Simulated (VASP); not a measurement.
# Ga: 7 runs along one coordinate

System: Ga (2 atoms in the cell).
Method: Kohn-Sham DFT of a periodic cell, PBE, VASP PAW PBE potentials, recommended, no spin polarisation (VASP 6.6.1).

The 7 runs differ only in the geometry, by an even scaling of the cell at fixed fractional positions. The structure derives from a Materials Project entry.

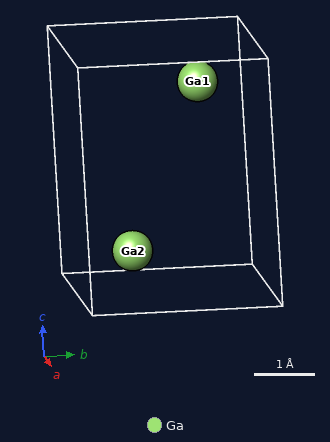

Figure 1. The structure of run 4 (ball-and-stick view of the cell of the calculation, seen slightly off an axis; atoms are numbered from 1 in the order of the input).

### INCAR of run 4
```
SYSTEM = Ga
PREC = Accurate
ENCUT = 520
EDIFF = 1E-7
ISMEAR = -1
SIGMA = 0.05
LREAL = .FALSE.
LASPH = .TRUE.
NELM = 60
ALGO = Normal
ISIF = 2
LWAVE = .FALSE.
LCHARG = .FALSE.
GGA = PE
NBANDS = 20
```

### KPOINTS of run 4
```
Automatic mesh
0
G
  10 8 7
  0 0 0
```

### POSCAR of run 4
```
Ga
1.0
    2.7784220849      0.0000000000      0.0000000000
    0.0000000000      3.2816087900      0.0000000000
   -1.3434310986      0.0000000000      3.9902731763
Ga
2
Direct
    0.1345962700      0.7500000000      0.7701668300
    0.8654037300      0.2500000000      0.2298331700
```

Command:
```bash
cat potpaw_PBE.64/Ga_d/POTCAR > POTCAR
mpirun -np 1 vasp_std > vasp.out
```

Run 5 has the same physical settings and fractional positions; its lattice vectors (Å) are:
```
   2.796823    0.000000    0.000000
   0.000000    3.303342    0.000000
  -1.352328    0.000000    4.016700
```

### Results, with one run withheld

| run | volume per atom (Å³) | free energy per atom, from the lowest run given (meV) | pressure (GPa) |
| --- | --- | --- | --- |
| 1 | 17.100 | 46.53 | 7.79 |
| 2 | 17.463 | 30.81 | 6.09 |
| 3 | 17.827 | 18.77 | 4.56 |
| 4 | 18.191 | 10.00 | 3.19 |
| 5 | 18.555 | ? | ? |
| 6 | 18.919 | 0.88 | 0.88 |
| 7 | 19.283 | 0.00 | −0.12 |

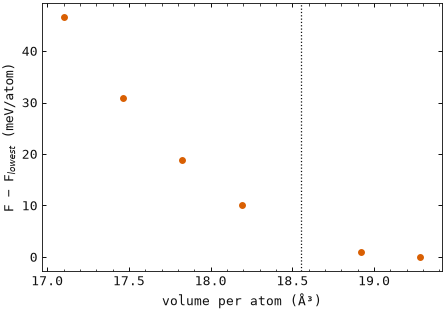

Figure 2. Free energy per atom of the runs given; the dotted line marks run 5.

Fit the runs given and predict run 5.

A cubic polynomial in V^(−2/3) (the Birch–Murnaghan form), fitted to the 6 runs given, misses them by at most 0.02 meV per atom. With x = V^(−2/3) − 0.14504 Å⁻², it reads F = 11.811 + 4099.8 x + 3.6233e+05 x² + 1.2076e+06 x³ (meV per atom). At run 5 it gives 4.13 meV per atom, and the run itself gives 4.14. The slope of the fit gives a pressure −dF/dV of 1.98 GPa there, and the run prints 1.99 GPa. The fit has its minimum at 19.252 Å³ per atom, where V d²F/dV² gives 48.9 GPa. Cell shape and fractional positions are held, so this is the stiffness under even scaling; the relaxed bulk modulus wasn't computed.

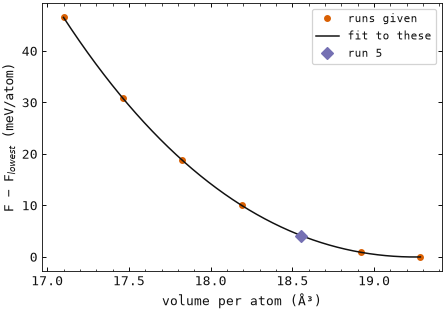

Figure 3. The fit and the withheld run.

### OSZICAR and lines of OUTCAR (run 5)
```
N       E                     dE             d eps       ncg     rms          rms(c)
DAV:   1     0.131448066444E+03    0.13145E+03   -0.13248E+04  7628   0.247E+03
DAV:   2     0.549107142927E+01   -0.12596E+03   -0.12290E+03  7400   0.385E+02
DAV:   3    -0.566963655574E+01   -0.11161E+02   -0.11102E+02  8124   0.938E+01
DAV:   4    -0.583610050626E+01   -0.16646E+00   -0.16637E+00  8212   0.127E+01
DAV:   5    -0.583890451586E+01   -0.28040E-02   -0.28039E-02  8264   0.161E+00    0.140E+00
DAV:   6    -0.579604091802E+01    0.42864E-01   -0.86383E-02  9656   0.490E+00    0.727E-01
DAV:   7    -0.578796237698E+01    0.80785E-02   -0.17309E-02 10300   0.183E+00    0.200E-01
DAV:   8    -0.578707139959E+01    0.89098E-03   -0.21581E-03  7752   0.654E-01    0.189E-02
DAV:   9    -0.578709075368E+01   -0.19354E-04   -0.95332E-05  8288   0.989E-02    0.733E-03
DAV:  10    -0.578709097200E+01   -0.21833E-06   -0.54121E-06  8108   0.272E-02    0.997E-04
DAV:  11    -0.578709070432E+01    0.26769E-06   -0.44395E-07  8040   0.963E-03    0.588E-04
DAV:  12    -0.578709062962E+01    0.74695E-07   -0.59443E-08  4440   0.353E-03
   1 F= -.57870906E+01 E0= -.57851077E+01  d E =-.396591E-02
[... from OUTCAR:]
  free energy    TOTEN  =        -5.78709063 eV
  energy without entropy =       -5.78312472  energy(sigma->0) =       -5.78510767
 E-fermi :   5.6378     XC(G=0): -11.0512     alpha+bet :-11.8205
  free  energy   TOTEN  =        -5.7870906296 eV
  energy  without entropy=       -5.7831247194  energy(sigma->0) =       -5.78510767
```

Wall times with 2 atoms in the input: PBE equation of state (6 runs), 53 to 81 s each; PBE single point, 79 s. They ran on one MPI rank of Intel Xeon Platinum 8488C (Sapphire Rapids). Each time covers all that its run computed. The hosts were shared with other jobs.
